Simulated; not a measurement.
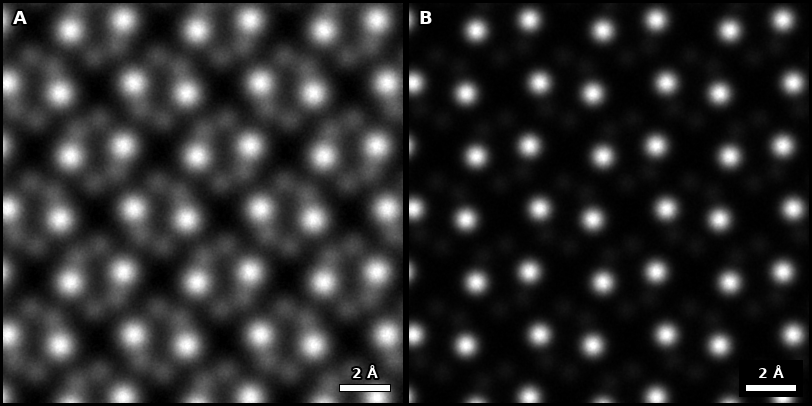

Two simulated images of the same area of ZrO$_{2}$ (P2_1/c, No. 14) along [100], with a probe of 0.70 Å. One is incoherent Z contrast (Z^1.7 per atom), the other the projected potential of neutral atoms blurred by the probe (iDPC-like, thin sample). Brightness is counted from the darkest point of the image. Shot noise was added. Structure: the end point of a relaxation with DFT, r2SCAN, plane waves, PAW.

Which panel is which, and how can one tell?

B is the Z-contrast image and A the potential image. The columns of 1 O per repeat reach about 7 % of the brightest peak (1 Zr) in B but about 31 % in A, mainly since the potential grows much more slowly with atomic number. The O columns show clearly in A alone.

Cost: the r2SCAN relaxation behind this (12 atoms in its input) took 69 s on one NVIDIA H100 GPU, with 2 threads of AMD EPYC 7R13 (Zen 3). The host was shared, and the program was a development build.
